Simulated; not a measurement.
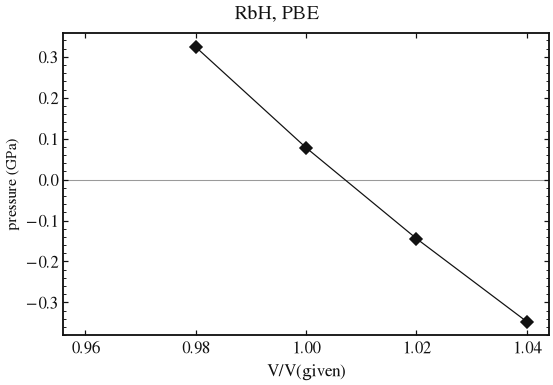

The picture above shows the pressure against V/V(given) for RbH, space group Fm-3m (No. 225).

Cell as given: a = 4.269 Å, b = 4.269 Å, c = 4.269 Å, α = 60.00°, β = 60.00°, γ = 60.00°; 2 atoms.

Method: periodic Kohn-Sham DFT of a crystal at fixed atoms, scaled to the stated factor times the given cell; pressure positive in compression. Level: PBE.

- method: frozen-core PAW
- relativity: scalar
- k mesh: 9×9×9
- occupations: Fermi–Dirac
- smearing width: 0.01 eV
- wave cutoff: 420 eV
- PAW set: soft_2

V(given) is 27.50 Å³/atom.

The point at V/V(given) 0.96 is left out of the plot. What does the calculation give there?

```
V/V(given)  pressure (GPa)
      0.96           0.594
```

Timing: 5 timed runs behind this (inputs of 2 atoms) took 1.4 to 9.2 s of wall time each (median 1.4 s), on one thread of Intel Xeon Platinum 8488C (Sapphire Rapids). The hosts were shared with other jobs. The program was a development build.
